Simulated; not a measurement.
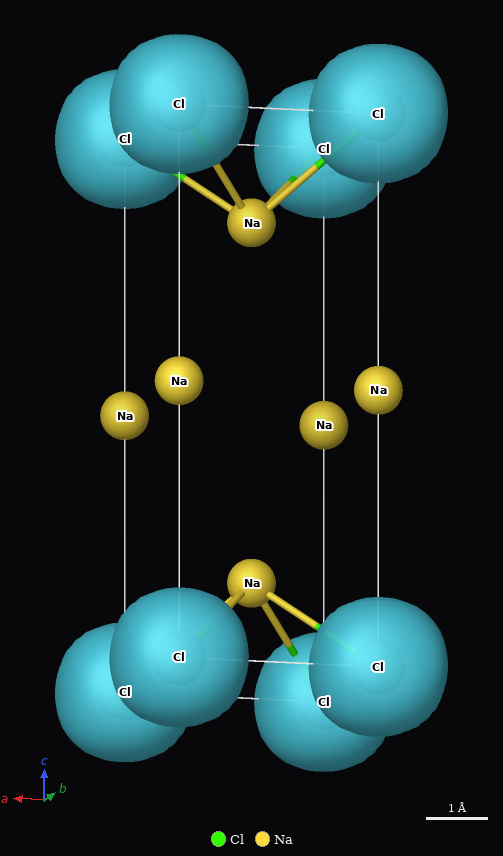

*Na₃Cl. Isosurface of the electron localisation function at 0.75 (cyan), seen at an oblique angle. Only the valence region is drawn (cores and ρ < 0.01 e/Å³ removed). Sticks mark near contacts.*

Space group P4/mmm; a structure from a database of computed crystals, not necessarily the ambient phase.

Theory: Kohn-Sham DFT of a periodic cell, PBEsol, built-in PAW.

> Describe the localisation domains.

At this value the surface marks out one region wrapped around Cl (its valence shell), counted in one cell of 4 atoms. Any copies at cell faces, edges or corners count once. Along the contacts the grid gives the following. Na–Cl (2.91 Å): the ELF peaks at about 0.85 in the valence shell of Cl, 0.8 Å from its nucleus, and is about 0.35 at the midpoint.

> Does the calculation make it a metal, or give it a gap?

It has no gap at the Fermi level in this calculation.

Time and hardware: a run of the PBEsol single point behind this (4 atoms in its input) needed 3 s (wall time) on one thread of Intel Xeon at 2.3 GHz, with a peak memory of 0.4 GiB. The host was shared, and the program was a development build.
